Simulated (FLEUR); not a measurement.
**A series of single points on W**

System: W (Im-3m, 1 atom in the cell).
Method: Kohn-Sham DFT of a periodic cell, BLYP, all-electron, no spin polarisation (FLEUR MaX-R8.1 (later development tree)).

The 5 runs differ only in the geometry, by an even scaling of the cell at fixed fractional positions. The structure derives from an entry of the Crystallography Open Database.

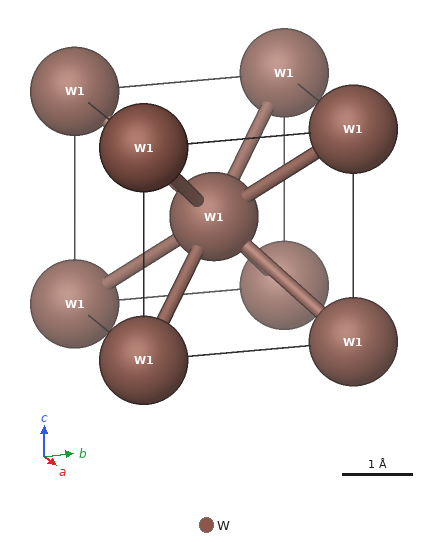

Figure 1. The structure of run 3 (ball-and-stick view of the cell 2 times as large as that of the calculation, set on its symmetry axes, seen slightly off an axis; atoms are numbered from 1 in the order of the input).

**Input of run 3**
```
<?xml version="1.0" encoding="UTF-8" standalone="no"?>
<fleurInput fleurInputVersion="0.39">
   <comment>
      W                                                                                                   
   </comment>
   <calculationSetup>
      <cutoffs Kmax="4.17" Gmax="12.9" GmaxXC="12.9" numbands="0"/>
      <scfLoop itmax="60" minDistance="0.00001" maxIterBroyd="15" imix="Anderson" alpha="0.05" precondParam="0.0" spinf="2.0" sdNocoIR="T"/>
      <coreElectrons ctail="T" frcor="F" kcrel="0" coretail_lmax="0"/>
      <xcFunctional name="LibXC" relativisticCorrections="F">
         <LibXCName exchange="gga_x_b88" correlation="gga_c_lyp"/>
      </xcFunctional>
      <magnetism jspins="1"/>
      <soc l_soc="F" theta="0.0" phi="0.0" spav="F"/>
      <expertModes spex="0" secvar="F"/>
      <geometryOptimization l_f="F" forcealpha="1.0" forcemix="BFGS" epsdisp="0.00001" epsforce="0.00001"/>
      <ldaU l_linMix="F" mixParam="0.05" spinf="1.0"/>
   </calculationSetup>
   <cell>
      <bzIntegration valenceElectrons="28.0" mode="hist" fermiSmearingEnergy="0.00183747">
         <kPointListSelection listName="default-1"/>
         <!-- k-points included here -->
         <xi:include xmlns:xi="http://www.w3.org/2001/XInclude" href="kpts.xml"> </xi:include>
      </bzIntegration>
      <!-- symmetry operations included here -->
      <xi:include xmlns:xi="http://www.w3.org/2001/XInclude" href="sym.xml"> </xi:include>
      <bulkLattice scale="1.0000000000">
         <bravaisMatrix>
            <row-1>   -2.9901986846301867     2.9901986846301867     2.9901986846301867</row-1>
            <row-2>    2.9901986846301867    -2.9901986846301867     2.9901986846301867</row-2>
            <row-3>    2.9901986846301867     2.9901986846301867    -2.9901986846301867</row-3>
         </bravaisMatrix>
      </bulkLattice>
   </cell>
   <atomSpecies>
      <species name="Tungsten (W)" element="W" atomicNumber="74">
         <mtSphere radius="2.35" gridPoints="793" logIncrement="0.017"/>
         <atomicCutoffs lmax="10" lnonsphr="8"/>
         <electronConfig flipSpins="F">
            <coreConfig>(1s1/2) (2s1/2) (2p1/2) (2p3/2) (3s1/2) (3p1/2) (3p3/2) (4s1/2) (3d3/2) (3d5/2) (4p1/2) (4p3/2) (4d3/2) (4d5/2)</coreConfig>
            <valenceConfig>(5s1/2) (5p1/2) (5p3/2) (6s1/2) (4f5/2) (4f7/2) (5d3/2) (5d5/2)</valenceConfig>
            <stateOccupation state="(5d3/2)" spinUp="0.800000" spinDown="0.800000"/>
            <stateOccupation state="(5d5/2)" spinUp="1.200000" spinDown="1.200000"/>
         </electronConfig>
         <energyParameters s="6" p="6" d="5" f="4"/>
         <lo type="SCLO" l="0" n="5" eDeriv="0"/>
         <lo type="SCLO" l="1" n="5" eDeriv="0"/>
         <lo type="SCLO" l="2" n="5" eDeriv="2"/>
         <lo type="SCLO" l="3" n="4" eDeriv="2"/>
      </species>
   </atomSpecies>
   <atomGroups>
      <atomGroup species="Tungsten (W)">
         <relPos label="                   1">.0000000000 .0000000000 .0000000000</relPos>
         <force calculate="T" relaxXYZ="TTT"/>
      </atomGroup>
   </atomGroups>
   <output dos="F" band="F" slice="F">
      <checks vchk="F" cdinf="F"/>
      <bandDOS minEnergy="-.5*Htr" maxEnergy="0.5*Htr" sigma="0.015" storeEVData="T"/>
      <vacuumDOS vacdos="F" integ="F" star="F" nstars="0" locx1="0.0" locy1="0.0" locx2="0.0" locy2="0.0" nstm="0" tworkf="0.0"/>
      <unfoldingBand unfoldBand="F" supercellX="1" supercellY="1" supercellZ="1"/>
      <plotting iplot="0" polar="F">
         <plot TwoD="T" vec1="  1.0  0.0  0.0" vec2="  0.0  1.0  0.0" vec3="  0.0  0.0  1.0" zero="  0.0  0.0  0.0" file="plot"/>
      </plotting>
      <chargeDensitySlicing numkpt="0" minEigenval="0.0" maxEigenval="0.0" nnne="0" pallst="F"/>
      <specialOutput eonly="F"/>
      <moessbauerParams electricFieldGradient="T" isomerShift="T" coreHyperfine="T" valenceHyperfine="T"/>
      <magneticCircularDichroism mcd="F" energyLo="-10.0" energyUp="0.0"/>
   </output>
  <!-- We include the file relax.xml here to enable relaxations (see documentation) -->
  <xi:include xmlns:xi="http://www.w3.org/2001/XInclude" href="relax.xml"> <xi:fallback/> </xi:include>
</fleurInput>
```

Command:
```bash
inpgen -f crystal.txt -profile fastHighL; fleur_MPI
```

Run 4 has the same physical settings and fractional positions; its lattice vectors (Å) are:
```
  -1.603168    1.603168    1.603168
   1.603168   -1.603168    1.603168
   1.603168    1.603168   -1.603168
```

**Results, with one run withheld**

```tsv
run	volume per atom (Å³)	free energy per atom, from the lowest run given (meV)
1	14.897	196.98
2	15.214	128.67
3	15.848	38.60
4	16.482	?
5	16.798	0.00
```

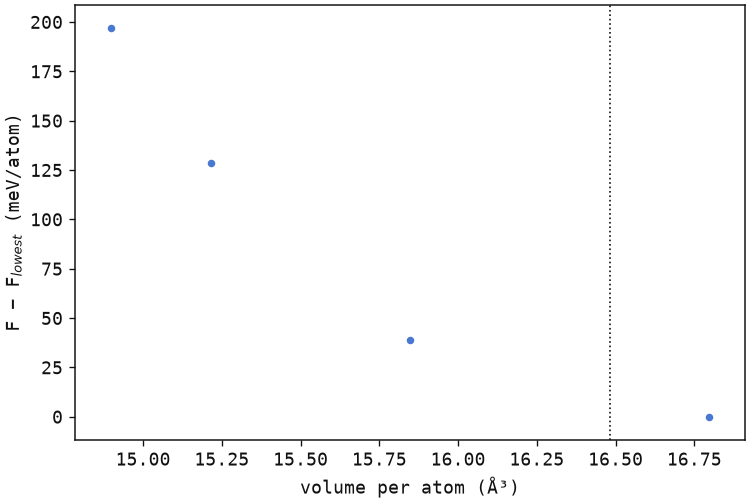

Figure 2. Free energy per atom of the runs given; the dotted line marks run 4.

Fit the runs given and predict run 4.

A quadratic polynomial in V^(−2/3) (the Birch–Murnaghan form), fitted to the 4 runs given, misses them by at most 0.03 meV per atom. With x = V^(−2/3) − 0.15975 Å⁻², it reads F = 59.107 + 18045 x + 1.3631e+06 x² (meV per atom). At run 4 it gives 1.60 meV per atom, and the run itself gives 1.76. The fit has its minimum at 16.688 Å³ per atom, where V d²F/dV² gives 273 GPa: the bulk modulus at this level, since symmetry fixes the shape and the positions.

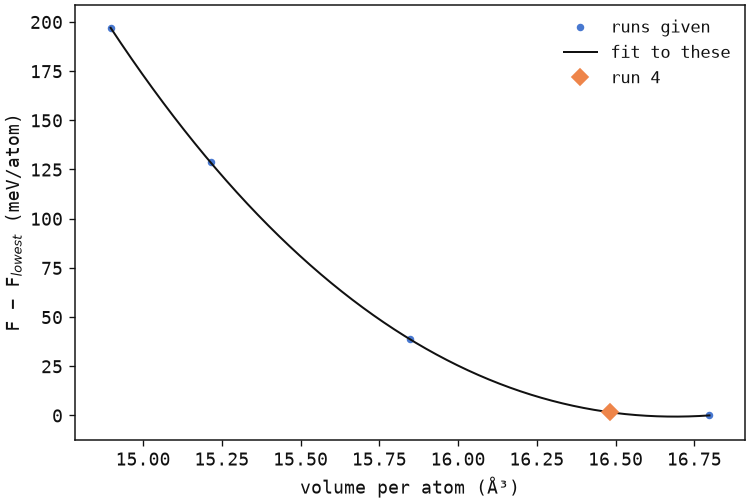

Figure 3. The fit and the withheld run.

**Output (run 4)**
```
Welcome to FLEUR        (www.flapw.de)
      MaX-Release 8.1          (www.max-centre.eu)
 func_ids         131         106         131         106
The functional 'Becke 88' is an exchange functional, it belongs to the 'GGA' family and is defined in the reference(s):
[1] A. D. Becke.,  Phys. Rev. A 38, 3098 (1988)
The functional 'Lee, Yang & Parr' is a correlation functional, it belongs to the 'GGA' family and is defined in the reference(s):
[1] C. Lee, W. Yang, and R. G. Parr.,  Phys. Rev. B 37, 785 (1988)
[2] B. Miehlich, A. Savin, H. Stoll, and H. Preuss.,  Chem. Phys. Lett. 157, 200 (1989)
 Using same functional for VXC and EXC

 ========== k-point set info ==========
 Selected k-point list: default-1
 k-point list type: mesh
 12 x 12 x 12
 Number of k points: 72

 ------------Calculation Setup---------------------------
 Number of MPI-tasks      :            1
 Number of PE/node        :            1
 Number of OMP-threads    :            1
 Most efficient MPI parallelization for:
           1           2           3           4           6           8           9          12          18          24          36          72
 Additional eigenvalue parallelization possible
 Number of basis functions:          176
 Approximate size of matrices (H+S) per k-point:         0.000 GB
 --------------------------------------------------------

 Iteration:     1   Distance:      56.61886102 me/bohr^3

 Iteration:     2   Distance:      53.72717746 me/bohr^3

 Iteration:     3   Distance:       3.83598961 me/bohr^3

 Iteration:     4   Distance:       2.04425592 me/bohr^3

 Iteration:     5   Distance:       1.86356687 me/bohr^3

 Iteration:     6   Distance:       0.23443393 me/bohr^3

 Iteration:     7   Distance:       0.16979674 me/bohr^3

 Iteration:     8   Distance:       0.01279866 me/bohr^3

 Iteration:     9   Distance:       0.00545807 me/bohr^3

 Iteration:    10   Distance:       0.00301693 me/bohr^3

 Iteration:    11   Distance:       0.00013871 me/bohr^3

 Iteration:    12   Distance:       0.00023958 me/bohr^3

 Iteration:    13   Distance:       0.00001002 me/bohr^3

 Iteration:    14   Distance:       0.00000117 me/bohr^3

 ********************************************************************
 Run finished successfully
 Stop message:
   all done
 ********************************************************************
```

Notes: Spin–orbit coupling is left out, which matters for W.

Cost: 5 timed runs behind this (BLYP equation of state) took 11 to 13 s of wall time each (median 12 s), on one thread of Arm Neoverse V1. The hosts were shared with other jobs.
